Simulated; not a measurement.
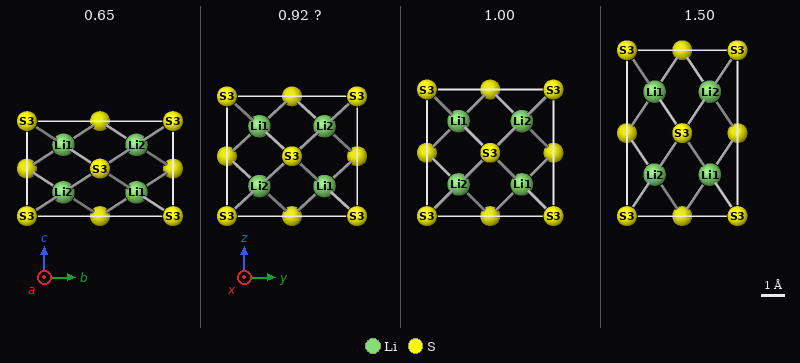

Energy scan for solid Li₂S (Fm-3m), in which the ratio of the cell's length along z to its lengths across, counted as 1 for the reference, is changed at fixed volume (a tetragonal or Bain path), with the atoms kept at their fractional coordinates. x, y and z are the Cartesian axes of the input. Style: ball-and-stick. Shown: the conventional cell (4 times the calculation's cell), along the a axis. Lengths and directions refer to the drawn axes.

Theory: DFT PBE, scalar-relativistic, plane waves, PAW. Settings: plane-wave cutoff 420 eV; k-point mesh 8 × 8 × 8; occupations gaussian; smearing width 0.05 eV; no spin polarisation. Energies (free energies at the smearing named) are counted from the cell as listed in its source, which wasn't relaxed.

| axial ratio over its reference value | E − E(ref) (meV/atom) |
| --- | --- |
| 0.650 | 371 |
| 0.707 | 238 |
| 0.780 | 122 |
| 0.850 | 53 |
| 0.920 | ? |
| 0.960 | 3 |
| 1.000 | 0 |
| 1.050 | 5 |
| 1.100 | 20 |
| 1.200 | 76 |
| 1.300 | 166 |
| 1.414 | 304 |
| 1.500 | 432 |

**Fill in the missing row.**

A straight line between the two neighbours gives 21 meV/atom. A cubic through the four nearest rows (0.780, 0.850, 0.960, 1.000) gives, with Lagrange weights, (−0.0808)(122) + (0.3879)(53) + (0.9899)(3) + (−0.2970)(0) = 14 meV/atom. The calculation gives 14 meV/atom, so the cubic is right to the digits shown and the straight line 7 meV/atom too high, as the curve bends upwards here.

The whole profile:

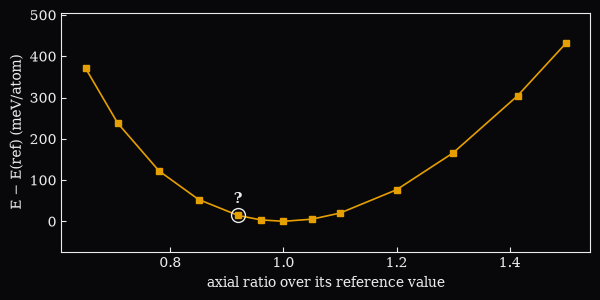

Cost: 13 of the runs behind this (PBE single point; inputs of 3 atoms) took 1.4 to 3 s of wall time each (median 2.4 s), on one thread of Arm Neoverse V1. Launch command: `dft run input.yaml --threads 1 --pin off --max-ram 2560MiB --backend cpu --events-out ev --progress --plain --runs-dir out`. The hosts were shared with other jobs. The program was a development build.
